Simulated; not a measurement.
# BN: what the fields show

```yaml
crystal:
  lattice:
    - [4.39823, 0.00000, 0.00000]
    - [0.00000, 4.39823, 0.00000]
    - [0.00000, 0.00000, 2.69030]
  atoms:
    - { symbol: B, position: [0.17413, 0.82587, 0.50000] }
    - { symbol: B, position: [0.32587, 0.32587, 0.00000] }
    - { symbol: B, position: [0.67413, 0.67413, 0.00000] }
    - { symbol: B, position: [0.82587, 0.17413, 0.50000] }
    - { symbol: N, position: [0.81239, 0.81239, 0.50000] }
    - { symbol: N, position: [0.31239, 0.68761, 0.00000] }
    - { symbol: N, position: [0.68761, 0.31239, 0.00000] }
    - { symbol: N, position: [0.18761, 0.18761, 0.50000] }
```

Space group P4₂/mnm; a point of a scan over the structure, not its minimum; a structure from a database of computed crystals, not necessarily the ambient phase; not relaxed (largest force 0.3 eV/Å); computed pressure about −20 GPa in this cell; PAW files of the earlier set (soft_1).

These are results of DFT PBEsol, scalar-relativistic, plane waves, PAW, not measurements.

The density is the valence pseudo-density of a PAW calculation; it isn't the true density close to the nuclei.

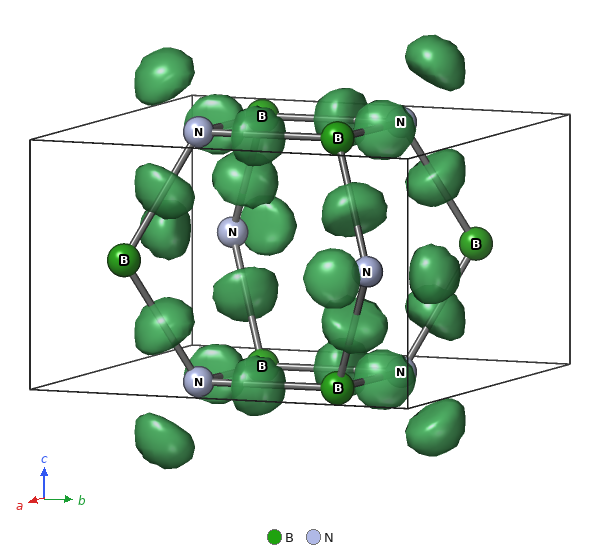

Figure 1. Isosurface of the electron localisation function at 0.85 (green), seen slightly off an axis. Core shells and regions of very low density are left out. Sticks mark near contacts.

**Where are the electrons localised?**

The surface consists of 16 regions between bonded B–N atoms (shared pairs), counted in one cell of 8 atoms. Any copies at cell faces, edges or corners count once. Profiles from the grid: B–N (1.59 Å): the ELF peaks at about 0.95 between the atoms, as expected for a polar covalent bond.

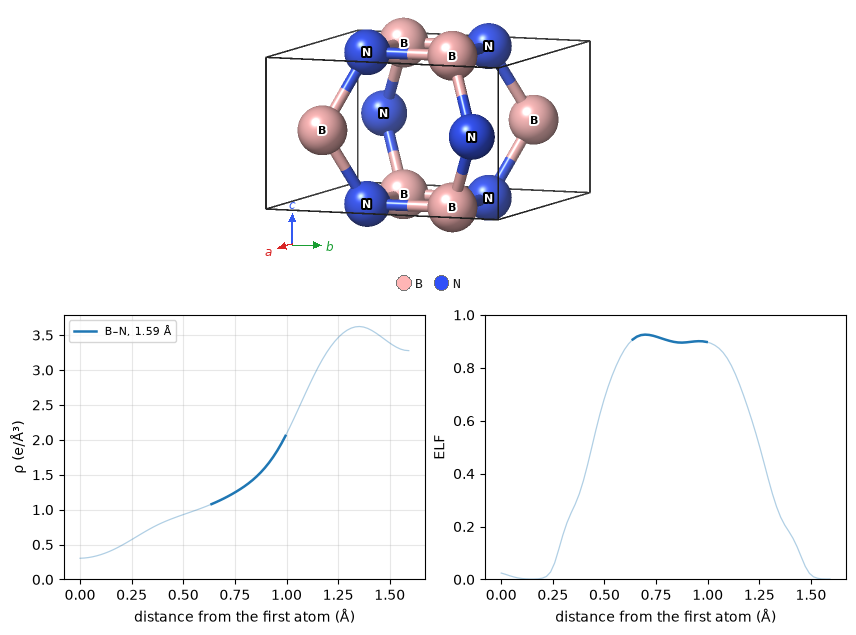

Figure 2. Valence electron density and ELF along straight lines between neighbouring atoms. Thin, pale parts lie inside the atomic spheres. The structure is drawn too.

**What can be read from the curves?**

B–N (1.59 Å): the density is about 1.3 e/Å³ at the midpoint; the ELF peaks at about 0.95 between the atoms; a shared but strongly polarised pair.

**Does the calculation give a band gap?**

It is gapped, with a Kohn–Sham gap of 4.6 eV on the k-point mesh (the band edges may lie off the mesh, which would make the gap smaller).

Timing: the PBEsol single point behind this (8 atoms in its input) needed 9.7 s (wall time) on 2 threads of Arm Neoverse N1, with a peak memory of 0.36 GiB. Command: `dft run input.yaml --threads 2 --pin off --max-ram 4096MiB --backend cpu --events-out ev --progress --plain --runs-dir out`. The host was shared, so the time is rough. The program was a development build.
